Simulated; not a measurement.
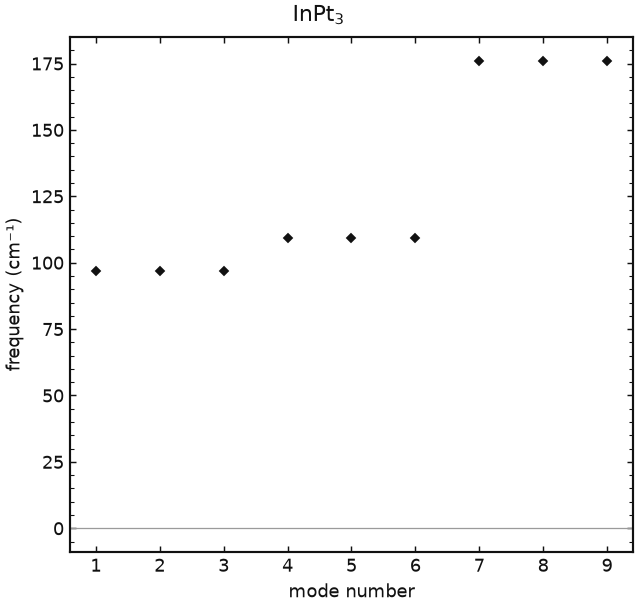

Figure. Zone-centre optical phonon frequencies (the three acoustic modes are left out) for InPt₃, space group Pm-3m (No. 221).

No frequency is imaginary, so the structure is stable to these displacements (zone-boundary modes weren't tested here). The highest mode lies at 176.1 cm⁻¹. The optical modes lie at 96.8 (×3), 109.2 (×3), 176.1 (×3) cm⁻¹.

Calculation: harmonic phonon frequencies at the zone centre with atoms at rest in the given cell, without the long-range term of polar modes, the three translations left out, imaginary frequencies are negative; plane waves with PAW datasets, Γ-centred k mesh. Level: PBEsol, no spin polarisation.

- wave cutoff: 420 eV
- k mesh: 10×10×10
- occupations: Fermi–Dirac
- smearing width: 0.15 eV
- volume relative to the relaxed cell: 1.02
- phonon method: linear response

Structure:
```xyz
4
Lattice="4.0214 0.0000 0.0000 0.0000 4.0214 0.0000 0.0000 0.0000 4.0214" Properties=species:S:1:pos:R:3 pbc="T T T"
In    0.0000    0.0000    0.0000
Pt    2.0107    2.0107    0.0000
Pt    0.0000    2.0107    2.0107
Pt    2.0107    0.0000    2.0107
```

Keep in mind: metal sensitive to the k mesh.

Input of the run:
```
crystal:
  lattice:
    - [4.0214235156, 0.0, 0.0]
    - [0.0, 4.0214235156, 0.0]
    - [0.0, 0.0, 4.0214235156]
  atoms:
    - { symbol: In, position: [0.0, 0.0, 0.0] }
    - { symbol: Pt, position: [0.5, 0.5, 0.0] }
    - { symbol: Pt, position: [0.0, 0.5, 0.5] }
    - { symbol: Pt, position: [0.5, 0.0, 0.5] }
basis:
  ecutwfc: 420
kpoints:
  mp_grid: { grid: [10, 10, 10] }
hamiltonian:
  xc: pbesol
scf:
  occupations: { method: fermi_dirac, width: 0.15 }
output:
  eigenvalues: true
phonons:
  method: dfpt
  eigenvectors: true
```

Launched with:
```bash
dft run input.yaml --threads 1 --pin off --max-ram 3072MiB --backend cpu --events-out ev --progress --plain --runs-dir out
```

Cost: the PBEsol phonon run behind this took 4.5 min of wall time on one thread of Arm Neoverse V1, with a peak memory of 1.8 GiB. The host was shared, so the time is rough. The program was a development build.
